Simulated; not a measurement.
# A point defect in TiO2: what the electrons do

Supercell: a = 7.70 Å, b = 7.70 Å, c = 10.82 Å, α = 69.99°, β = 69.99°, γ = 89.38°.

The calculation used DFT PBE, scalar-relativistic, plane waves, PAW.

Core electrons are frozen (PAW), so the maps are meaningful between the atoms, not at the nuclei.

### 1. The defect

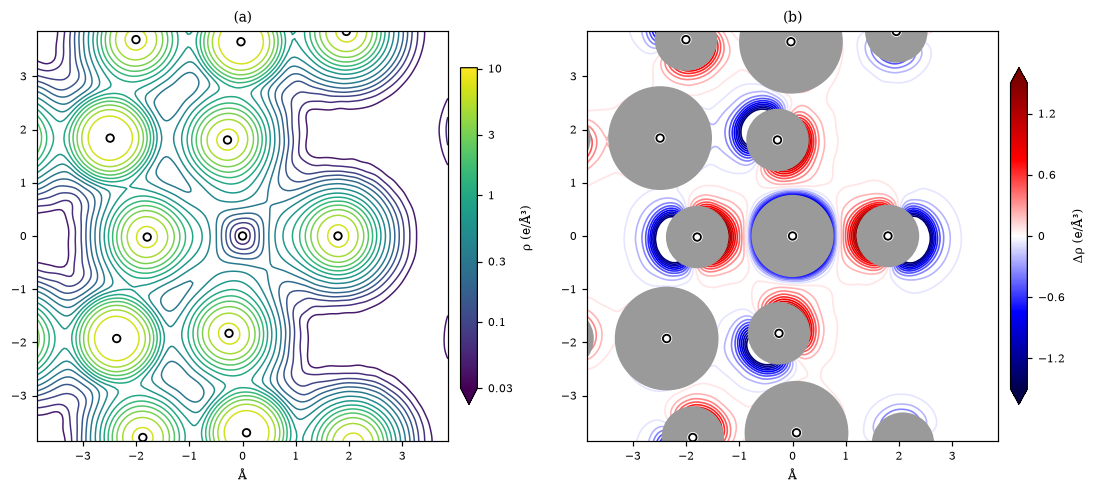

A point defect in TiO2, in a 48-site supercell (relaxed): (a) valence pseudo-density and (b) its difference from the perfect crystal, on a plane through the defect site (centre) and two of its neighbours; periodic copies of the defect may show near the edges. Circles mark nuclei; grey discs cover the cores in (b).

Host space group C2/c; k mesh 2×2×1, Gaussian smearing of 0.05 eV; spin-polarised. The host cell comes from a database of computed structures, not from a measurement. Periodic copies of the defect are only 7.7 Å apart, so its states may overlap. The defect started at one place with small seeded moments; other sites and spin states weren't tried.

**Which defect is it: Si on a titanium site, interstitial Li or a titanium vacancy?**

Si on a titanium site: the site holds an atom whose density differs from that of its host twins. Counted by group, the number of valence electrons is unchanged (the map also holds the semicore shells that the PAW files keep).

### 2. States near the Fermi level

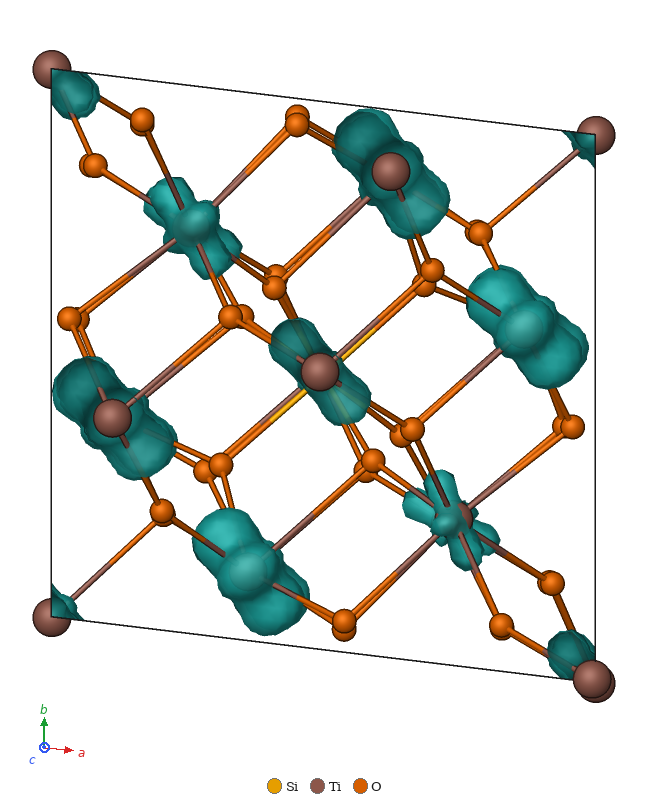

Si on a titanium site in TiO2 (48-site supercell, relaxed). Density of the Kohn–Sham states between +1.05 and +1.66 eV from the Fermi level (set midway between the highest filled and lowest empty level), scaled to one electron: teal surface at 0.02 1/Å³, in the supercell (defect at the centre) seen along the c axis.

**Describe this state.**

The summed density of these states is spread over much of the cell: under 10 % lies on the seven atoms within 1.9 Å of the site, out of 48.
Shares are sums over atomic cells sized by the Bader volumes.
Projected on a minimal set of atomic orbitals, a measure other than the cells, its character is Ti 3d (95 %).
The window holds 3.5 one-electron states a cell.
The perfect supercell's gap on this k mesh is 2.1 eV (semilocal functionals narrow gaps, and a coarse mesh can miss the band edges).

### 3. Changing the charge

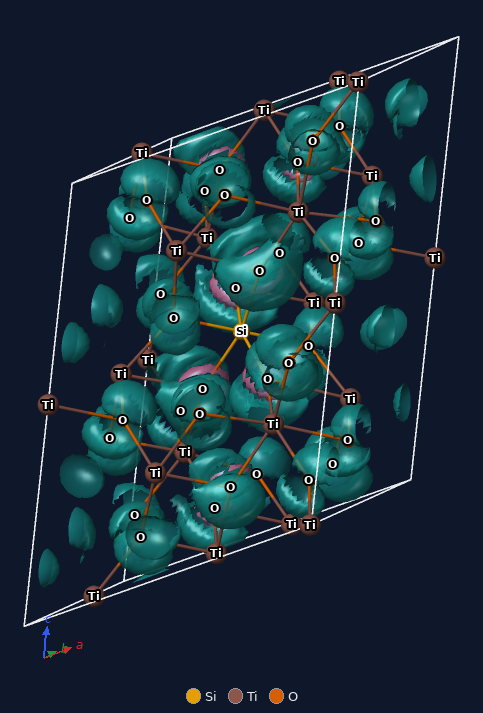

Si on a titanium site in TiO2 (48-site supercell, charge +1 at the neutral defect's positions). Change of density from the neutral defect, for each electron removed, positive where density is lost: teal surfaces at +0.003 and pink ones at −0.003 1/Å³, in the supercell (defect at the centre) seen slightly off an axis (the regions close to the nuclei are left out). Cores are masked to 0.8 Å (Si), 1.0 Å (Ti) and 0.6 Å (O).

Host space group C2/c; k mesh 2×2×1, Gaussian smearing of 0.05 eV; spin-polarised; the charge is compensated by a uniform background, with no correction for the cell's size. The host cell comes from a database of computed structures, not from a measurement. Periodic copies of the defect are only 7.7 Å apart, so its states may overlap. The defect started at one place with small seeded moments; other sites and spin states weren't tried.

**Does the defect hold the charge?**

The map is the change of the whole density, so it holds the host's screening as well as the carrier: under 10 % of it stands above the even share that like atoms far from the site hold, and about 20 % lies on the seven atoms within 1.9 Å of the site, out of 48.
Shares are sums over atomic cells sized by the Bader volumes.
Semilocal functionals spread out holes in oxides and halides, where they can trap themselves on one or two anions.
The moment goes from 0.0 to 0.8 μB; a value that isn't whole means levels partly filled under the smearing.

Timing: 5 timed runs behind this (inputs of 48 atoms) took 7.3 s to 3.6 min of wall time each (median 3.3 min), on 4 threads of Arm Neoverse V1. Launch command: `dft run input.yaml --threads 4 --pin off --max-ram 10240MiB --backend cpu --events-out ev --progress --plain --runs-dir out`. The machines were shared with other jobs. The program was a development build.
